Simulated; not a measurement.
**MgZnO2: density, localisation and related maps**

The calculation's input:

```
crystal:
  lattice:
    - [3.3473411205, 0.0, 0.0]
    - [-1.6736705602, 2.8988824455, 0.0]
    - [0.0, 0.0, 5.0514724849]
  atoms:
    - { symbol: Mg, position: [0.3333333333, 0.6666666667, 0.4968516778] }
    - { symbol: Zn, position: [0.6666666667, 0.3333333333, 0.0037502619] }
    - { symbol: O, position: [0.3333333333, 0.6666666667, 0.8823990445] }
    - { symbol: O, position: [0.6666666667, 0.3333333333, 0.4347422512] }
basis:
  ecutwfc: 520.0
kpoints:
  mp_grid: { grid: [9, 9, 6] }
hamiltonian:
  xc: pbe
scf:
  occupations: { method: gaussian, width: 0.05 }
output:
  forces: true
  stress: true
  eigenvalues: true
  write_density: true
  write_potential: true
  elf: true
  volumetric_format: npy
```

Run with:

```sh
dft run input.yaml --threads 1 --pin off --max-ram 2048MiB --backend cpu --events-out ev --progress --plain --runs-dir out
```

Below, planes, directions and counts refer to the conventional cell (a = 3.35 Å, b = 3.35 Å, c = 5.05 Å, α = 90.00°, β = 90.00°, γ = 120.00°).

Space group P3m1; a structure from a database of computed crystals, not necessarily the ambient phase; changed on purpose from its base cell (shift of O4 along [0 0 1], its symmetry partners moved alike: +0.238 A in the relaxed cell; c/a of the conventional cell at fixed volume 1.5091); not relaxed (largest force 1.6 eV/Å).

The calculation used DFT PBE, scalar-relativistic, plane waves, PAW.

In a PAW calculation such maps are meaningful between the atoms, not at the nuclei.

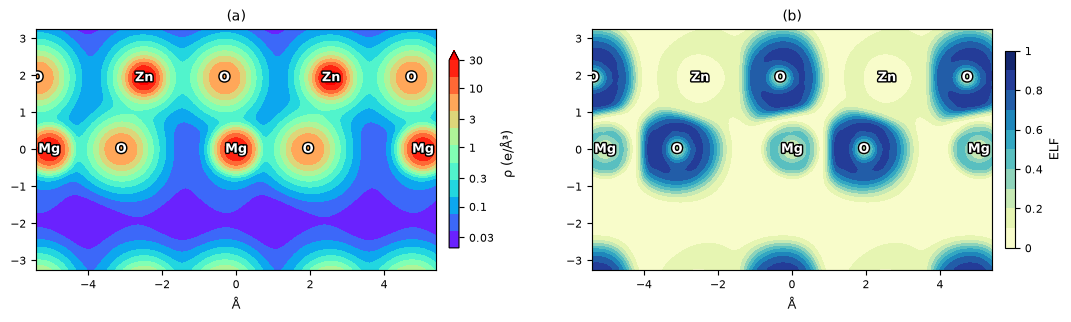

Figure 1. (a) valence pseudo-density; (b) electron localisation function on the (110) plane of the conventional cell.

### Read the bonding off the picture.

The plane passes through Mg, Zn and O nuclei.
Mg–O (1.95 Å): the density is about 0.47 e/Å³ at the midpoint; the ELF peaks at about 0.85 in the valence shell of O, 0.7 Å from its nucleus, and is about 0.35 at the midpoint: a closed-shell, largely ionic contact.
Zn–O (2.03 Å): ρ is about 0.54 e/Å³ halfway; the ELF peaks at about 0.85 in the valence shell of O, 0.6 Å from its nucleus, and is about 0.25 at the midpoint; no shared electron pair shows on this line.
Zn–O (2.18 Å): ρ at the midpoint is about 0.38 e/Å³; the ELF peaks at about 0.80 in the valence shell of O, 0.6 Å from its nucleus, and is about 0.20 at the midpoint; no shared electron pair shows on this line.
Between the atoms the lowest density in this plane is 0.02 e/Å³.

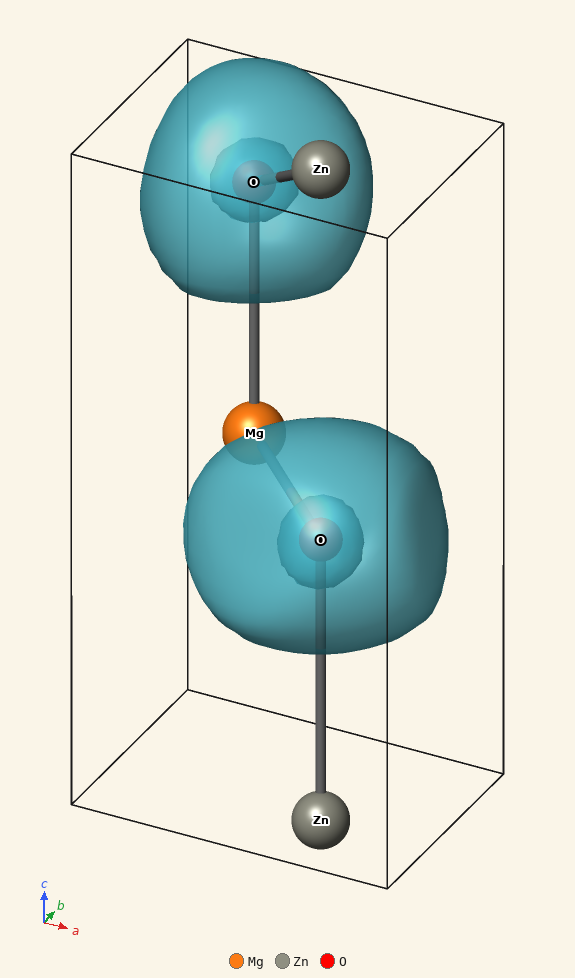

Figure 2. Isosurface of the electron localisation function at 0.65 (cyan), seen slightly off an axis. Core shells and regions of very low density are left out. Sticks mark near contacts.

### Where are the electrons localised?

At this value the surface marks out two regions wrapped around O (the valence shell of each), counted in one cell of 4 atoms. Any copies at cell faces, edges or corners count once.

### Does the calculation give a band gap?

It is gapped, with a Kohn–Sham gap of 1.8 eV on the k-point mesh (the band edges may lie off the mesh, which would make the gap smaller).

The PBE single point behind this (4 atoms in its input) took 15 s of wall time on one thread of AMD EPYC 7R43 (Zen 3), with a peak memory of 0.43 GiB. The host was shared with other jobs. The program was a development build.
